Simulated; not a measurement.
## GdO: one change and its effect

System: GdO (F-43m, 2 atoms in the cell).
Method of run A: Kohn-Sham DFT of a periodic cell, PBE0 form with a typed share of exact exchange, built-in PAW, spin-polarised.

The structure derives from an entry of the Crystallography Open Database. Text and figures count atoms from 1; the logs count them from 0 in places.

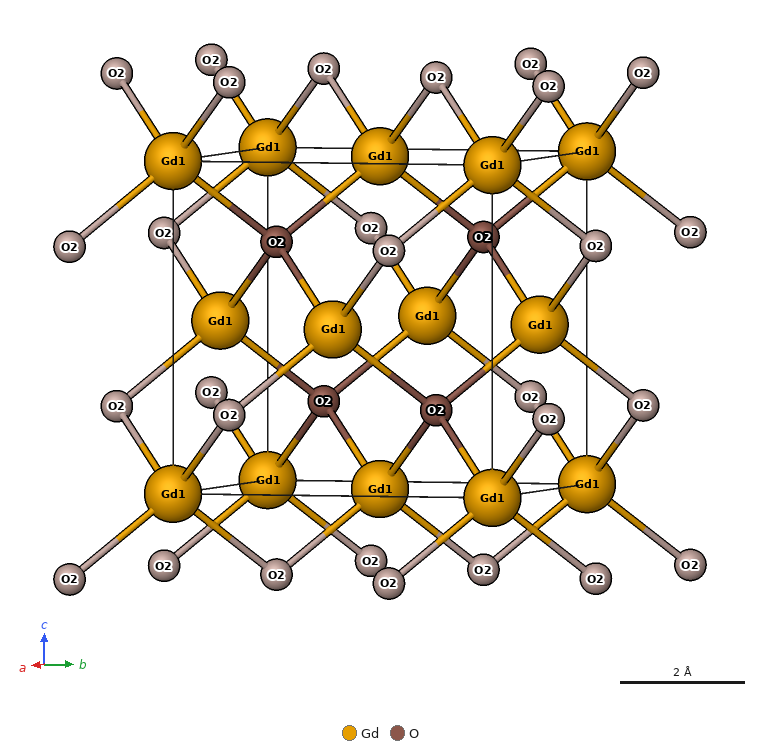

**Figure 1.** The structure as given in the input (ball-and-stick view of the cell 4 times as large as that of the calculation, set on its symmetry axes, seen at an oblique angle; neighbours outside the cell are drawn fainter; atoms are numbered from 1 in the order of the input). An atom can appear more than once, as a periodic image. Near neighbours in the periodic cell (some may lie outside the picture): Gd has 4 O at 2.34 Å; O has 4 Gd at 2.34 Å.

Input file, run A:
```yaml
crystal:
  lattice:
    - [0.0, 2.7, 2.7]
    - [2.7, 0.0, 2.7]
    - [2.7, 2.7, 0.0]
  atoms:
    - { symbol: Gd, position: [0.0, 0.0, 0.0], spin: 7.0 }
    - { symbol: O, position: [0.75, 0.75, 0.75] }
hamiltonian:
  xc: { exchange: pbe, correlation: pbe, exx: { coeff: 0.15 } }
  pseudopotentials: { kind: paw }
magnetization:
  spin_polarized: true
kpoints:
  mp_grid: { grid: [5, 5, 5] }
scf:
  occupations: { method: fermi_dirac, width: 0.05 }
output:
  forces: true
  stress: true
  eigenvalues: true
```

Command:
```bash
dft run input.yaml --threads 2 --pin off --max-ram 5632MiB --backend cpu --events-out ev --progress --plain --runs-dir out
```

Hardware: 2 threads of Intel Xeon @ 2.90GHz (Ice Lake), 32 GiB of memory available, shared host.

Output, shortened to warnings, some set-up lines, iterations and results (run A):
```
Warning: output.stress: scf.convergence.dr2_threshold = 1e-7 eV (the SCF's general default) is looser than the 2e-10 eV advised for a printed stress (1e-10 eV for each atom of the cell: 2). What an SCF threshold leaves in a stress goes as its square root, and in the free energy as the threshold itself, and one threshold admits the most on a small cell: of the crystals measured, under no hybrid …
Warning: output.stress: scf.exx.energy_threshold = 1e-6 eV is looser than the 2e-8 eV advised for a stress under a hybrid functional (1e-8 eV for each atom of the cell: 2). Every SCF of the exchange loop can meet its threshold on dr2 while the loop round them stops early: no threshold on dr2 bounds what that leaves in the stress. Set scf.exx.energy_threshold to 2e-8 eV or tighter. The threshold …
Basis set: ecut = 420 eV, 749 PW (Γ), exchange–correlation on 54×54×54 points (8 copies of the dense FFT grid, shifted against one another)
Symmetry: 24 space group operations
k-points: 10 of 125 (time reversal used)
Initial density: superposition of atomic densities (chi_scale 0.1, normalization cell, long waves kept (reshape's long-wave potential 0.00 eV rms))
[...]
SCF iter   1: F=—  HF=-9901.373245 eV  |F-HF|=—  |Δ(HF+E_count)|=         —  Δρ=2.35e-1 (↑2.35e-1 ↓1.37e-1)  dr2=1.18e1  dr2_m=1.09e1  M=6.001 μB ∫|m|=6.165 μB  β_m=0.64  …
SCF iter   2: F=—  HF=-9900.232632 eV  |F-HF|=—  |Δ(HF+E_count)|=    1.14e0  Δρ=1.26e-1 (↑1.26e-1 ↓1.13e-1)  dr2=1.30e0  dr2_m=4.95e0  M=6.586 μB ∫|m|=6.754 μB  β_m=1.00  …
SCF iter   3: F=—  HF=-9898.994338 eV  |F-HF|=—  |Δ(HF+E_count)|=    1.24e0  Δρ=2.52e-2 (↑2.52e-2 ↓1.69e-2)  dr2=4.60e-1  dr2_m=9.55e-2  M=6.605 μB ∫|m|=6.727 μB  β_m=1.00  …
SCF iter   4: F=—  HF=-9900.555323 eV  |F-HF|=—  |Δ(HF+E_count)|=    1.56e0  Δρ=2.81e-2 (↑1.37e-2 ↓2.81e-2)  dr2=1.37e-1  dr2_m=1.27e-1  M=6.912 μB ∫|m|=7.009 μB  β_m=1.00  …
SCF iter   5: F=—  HF=-9901.326728 eV  |F-HF|=—  |Δ(HF+E_count)|=   7.71e-1  Δρ=1.12e-2 (↑4.60e-3 ↓1.12e-2)  dr2=7.61e-2  dr2_m=8.34e-3  M=7.040 μB ∫|m|=7.132 μB  β_m=1.00  …
[... 58 lines ...]
SCF iter   5: F=—  HF=-9903.063070 eV  |F-HF|=—  |Δ(HF+E_count)|=   4.60e-8  Δρ=6.26e-6 (↑5.71e-6 ↓6.26e-6)  dr2=3.35e-8  dr2_m=9.56e-9  M=7.984 μB ∫|m|=7.984 μB  β_m=0.76  …
SCF iter   6: F=—  HF=-9903.063070 eV  |F-HF|=—  |Δ(HF+E_count)|=   3.46e-9  Δρ=1.27e-6 (↑1.20e-6 ↓1.27e-6)  dr2=2.50e-8  dr2_m=3.94e-10  M=7.984 μB ∫|m|=7.984 μB  β_m=0.68  …
SCF iter   7: F=—  HF=-9903.063070 eV  |F-HF|=—  |Δ(HF+E_count)|=   2.28e-7  Δρ=7.00e-6 (↑7.00e-6 ↓5.74e-6)  dr2=2.59e-9  dr2_m=1.44e-8  M=7.984 μB ∫|m|=7.984 μB  β_m=0.68  …
SCF iter   8: F=-9903.063070 eV  HF=-9903.063070 eV  |F-HF|=1.84e-10  |Δ(HF+E_count)|=   5.76e-9  Δρ=8.04e-7 (↑8.04e-7 ↓5.47e-7)  dr2=1.86e-9  dr2_m=1.26e-10  M=7.984 μB …
SCF 7 converged in 8 iterations: F = -9903.063070 eV  dr2 = 1.86e-9
  Residual-converged pass: ⟨swp⟩=1.5  Hψ=472  notcnv=0  max |occ|·‖R‖ = 2.4e-6 eV (tolerance 2.4e-6 eV)  dr2=1.86e-9  dr2_m=1.26e-10  dr2_onsite=3.46e-10  max |Δocc| = 5.4e-14
hybrid outer 6: dexx = +2.418e-6 eV, tail = 6.69e-8 eV, Δε = 2.60e-2 eV (about 2.39e-3 eV left of the loop's levels)
this state was not tested for a lower state beside it, because the functional holds exact exchange (a hybrid, or Hartree-Fock), whose exchange loop this test does not read (fock_operator); the stability check (scf.self_checks: high) cannot read this state: a pseudopotential is PAW: the check reads …
hybrid SCF converged: 6 outer / 39 inner (+22 warm-up), last move |dexx| = 2.42e-6 eV, tail = 6.69e-8 eV
Magnetization: 7.9840 μB (15.9920 up, 8.0080 down)
Absolute magnetization: 7.9842 μB (∫|ρ↑−ρ↓|, with the PAW one-centre terms)
Spin contamination: 0.0082 ħ² per cell (⟨S²⟩ above its minimum at these occupations)
Per-site moments (μB) at R_I (Å): [(7.019255644068856, 0.9645357934649184), (0.042513042032227784, 0.9645357934649184)]
Free energy (F): -9903.063070 eV
Frozen-core exchange: fock
Harris-Foulkes:  -9903.063070 eV  (|F-HF|=1.84e-10)
Internal energy: -9903.061718 eV  (E = F + TS)
E sigma→0 (E₀):  -9903.062394 eV
Entropy (-TS):   -0.001352 eV (-0.676 meV/atom)
Fermi energy:    12.256474 eV
--- Per-component energies (eV) ---
  E_band       = -65.986065
  E_kinetic    = 578.681206
  E_local      = -2481.689799  (includes V_loc(G=0)·N_el)
  E_nonlocal   = 333.122679
  E_hartree    = 1012.467915
  E_xc         = -266.028491
  E_vxc        = -300.897252  (∫ρ·V_xc dr)
  E_exx        = -52.577043  (= α·E_x^exact, valence–valence)
  E_paw        = -6595.640221  (= ΣΔE_a)
  E_vpaw       = -114.987960  (= ΣTr[D̂ρ^β])
  E_aug_tail   = 0.002412  (compensation charges beyond the density's cutoff)
  E_ewald      = -2431.631488
  E_core_change = 0.231114  (= ΣΔE_core)
  E_smearing   = -0.001352  (= −TS)
  E_closure    = -0.000000  (closes the sum)
  Σ components = -9903.063070   (vs F -9903.063070, Δ=0.00e0)
--- Forces (eV/Å), atoms counted from 1 ---
  atom   1  Gd    -0.00000000     0.00000000    -0.00000000
  atom   2  O      0.00000000    -0.00000000     0.00000000
  max |Σ_I F_I| component: 9.25e-17 eV/Å
--- Stress (GPa, compression-positive) ---
       -1.664061       0.000000      -0.000000
        0.000000      -1.664061      -0.000000
       -0.000000      -0.000000      -1.664061
  P = ⅓ Tr σ = -1.6641 GPa (-16.641 kbar)
```

Run B used a changed input.

The two runs side by side:

| quantity | run A | run B |
| --- | --- | --- |
| outcome | converged | converged |
| free energy per atom (eV) | −4951.5315 | −4951.2698 |
| energy per atom, smearing taken to zero (eV) | −4951.5312 | −4951.2645 |
| gap on the mesh (eV) | 0.00 | 0.00 |
| net moment of the cell (μB) | 7.98 | 7.56 |
| absolute moment of the cell (μB) | 7.98 | 7.58 |
| pressure (GPa) | −1.66 | −0.68 |
| largest force (eV/Å) | 0.000 | 0.000 |
| SCF iterations | 61 | 17 |
| irreducible k-points | 10 | 10 |
| plane waves at Γ | 749 | 749 |
| wall time (shared host) | 40 s | 2.1 s |

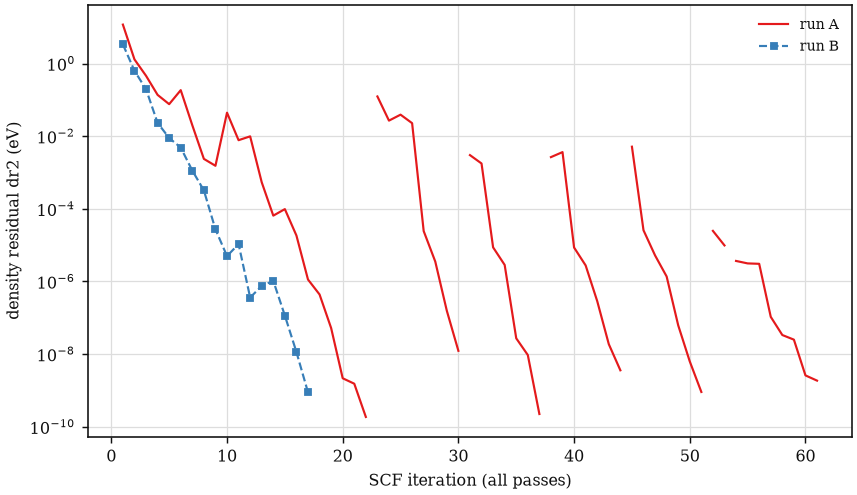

**Figure 2.** Convergence of the two runs: density residual dr2 against the SCF iteration. A break in a curve parts two SCF passes. Run A takes 61 iterations in all, and run B takes 17.

Which change of the input explains these differences?

The change (lines with − go, lines with + come):
```diff
-  xc: { exchange: pbe, correlation: pbe, exx: { coeff: 0.15 } }
+  xc: pbe
```

The total energies belong to different methods, so their difference says nothing on which is more stable or more accurate. The net moment of the cell goes from 7.98 to 7.56 μB. The pressure goes from −1.66 to −0.68 GPa. The SCF takes 17 iterations against 61. On the same kind of shared host run B took about 0.052 times as long.

Output, shortened to warnings, some set-up lines, iterations and results (run B):
```
Basis set: ecut = 420 eV, 749 PW (Γ), exchange–correlation on 54×54×54 points (8 copies of the dense FFT grid, shifted against one another)
Symmetry: 24 space group operations
k-points: 10 of 125 (time reversal used)
Initial density: superposition of atomic densities (chi_scale 0.1, normalization cell, long waves kept (reshape's long-wave potential 0.00 eV rms))
[...]
SCF iter   1: F=—  HF=-9903.114097 eV  |F-HF|=—  |Δ(HF+E_count)|=         —  Δρ=5.44e-2 (↑5.44e-2 ↓4.08e-2)  dr2=3.37e0  dr2_m=5.56e-2  M=6.804 μB ∫|m|=6.927 μB  β_m=0.30  …
SCF iter   2: F=—  HF=-9902.559680 eV  |F-HF|=—  |Δ(HF+E_count)|=   5.54e-1  Δρ=2.31e-2 (↑2.31e-2 ↓1.69e-2)  dr2=6.33e-1  dr2_m=2.81e-2  M=6.848 μB ∫|m|=6.950 μB  β_m=0.38  …
SCF iter   3: F=—  HF=-9902.479644 eV  |F-HF|=—  |Δ(HF+E_count)|=   8.00e-2  Δρ=1.08e-2 (↑1.08e-2 ↓1.04e-2)  dr2=1.96e-1  dr2_m=1.04e-2  M=6.890 μB ∫|m|=6.981 μB  β_m=0.69  …
SCF iter   4: F=—  HF=-9902.460043 eV  |F-HF|=—  |Δ(HF+E_count)|=   1.96e-2  Δρ=6.03e-3 (↑3.36e-3 ↓6.03e-3)  dr2=2.32e-2  dr2_m=1.90e-3  M=6.996 μB ∫|m|=7.084 μB  β_m=0.84  …
SCF iter   5: F=—  HF=-9902.495140 eV  |F-HF|=—  |Δ(HF+E_count)|=   3.51e-2  Δρ=4.59e-3 (↑3.18e-3 ↓4.59e-3)  dr2=8.91e-3  dr2_m=3.77e-3  M=7.095 μB ∫|m|=7.175 μB  β_m=0.92  …
[... 8 lines ...]
SCF iter  14: F=—  HF=-9902.539522 eV  |F-HF|=—  |Δ(HF+E_count)|=   1.50e-6  Δρ=4.28e-5 (↑2.19e-5 ↓4.28e-5)  dr2=1.04e-6  dr2_m=1.39e-7  M=7.554 μB ∫|m|=7.584 μB  β_m=0.50  …
SCF iter  15: F=—  HF=-9902.539522 eV  |F-HF|=—  |Δ(HF+E_count)|=   6.03e-7  Δρ=1.32e-5 (↑1.13e-5 ↓1.32e-5)  dr2=1.15e-7  dr2_m=3.81e-8  M=7.555 μB ∫|m|=7.584 μB  β_m=0.82  …
SCF iter  16: F=—  HF=-9902.539522 eV  |F-HF|=—  |Δ(HF+E_count)|=   1.70e-7  Δρ=2.56e-6 (↑2.56e-6 ↓2.47e-6)  dr2=1.14e-8  dr2_m=2.29e-10  M=7.556 μB ∫|m|=7.585 μB  β_m=0.91  …
SCF iter  17: F=-9902.539522 eV  HF=-9902.539522 eV  |F-HF|=1.96e-10  |Δ(HF+E_count)|=   7.29e-9  Δρ=6.94e-7 (↑4.71e-7 ↓6.94e-7)  dr2=8.85e-10  dr2_m=1.20e-11  M=7.556 μB …
SCF 1 converged in 17 iterations: F = -9902.539522 eV  dr2 = 8.85e-10
SCF converged after 17 iterations
Magnetization: 7.5556 μB (15.7778 up, 8.2222 down)
Absolute magnetization: 7.5849 μB (∫|ρ↑−ρ↓|, with the PAW one-centre terms)
Spin contamination: 0.0210 ħ² per cell (⟨S²⟩ above its minimum at these occupations)
Per-site moments (μB) at R_I (Å): [(6.831200882250674, 0.9645357934649184), (-0.00419688031773762, 0.9645357934649184)]
Free energy (F): -9902.539522 eV
Harris-Foulkes:  -9902.539522 eV  (|F-HF|=1.96e-10)
Internal energy: -9902.518627 eV  (E = F + TS)
E sigma→0 (E₀):  -9902.529075 eV
Entropy (-TS):   -0.020895 eV (-10.448 meV/atom)
Fermi energy:    12.488216 eV
--- Per-component energies (eV) ---
  E_band       = -22.581536
  E_kinetic    = 577.100469
  E_local      = -2492.934030  (includes V_loc(G=0)·N_el)
  E_nonlocal   = 340.197593
  E_hartree    = 1020.956174
  E_xc         = -307.325318
  E_vxc        = -347.432683  (∫ρ·V_xc dr)
  E_paw        = -6608.884444  (= ΣΔE_a)
  E_vpaw       = -141.428942  (= ΣTr[D̂ρ^β])
  E_aug_tail   = 0.002415  (compensation charges beyond the density's cutoff)
  E_ewald      = -2431.631488
  E_smearing   = -0.020895  (= −TS)
  E_closure    = 0.000000  (closes the sum)
  Σ components = -9902.539522   (vs F -9902.539522, Δ=0.00e0)
--- Forces (eV/Å), atoms counted from 1 ---
  atom   1  Gd    -0.00000000     0.00000000     0.00000000
  atom   2  O      0.00000000    -0.00000000    -0.00000000
  max |Σ_I F_I| component: 9.25e-17 eV/Å
--- Stress (GPa, compression-positive) ---
       -0.676319      -0.000000      -0.000000
       -0.000000      -0.676319       0.000000
       -0.000000       0.000000      -0.676319
  P = ⅓ Tr σ = -0.6763 GPa (-6.763 kbar)
```

For both runs: Points of doubt noted for this run: state may lie high. For run A: Warnings: no lower state was ruled out; the exchange loop's threshold is looser than advised for the stress; the SCF threshold is looser than advised for the printed stress.
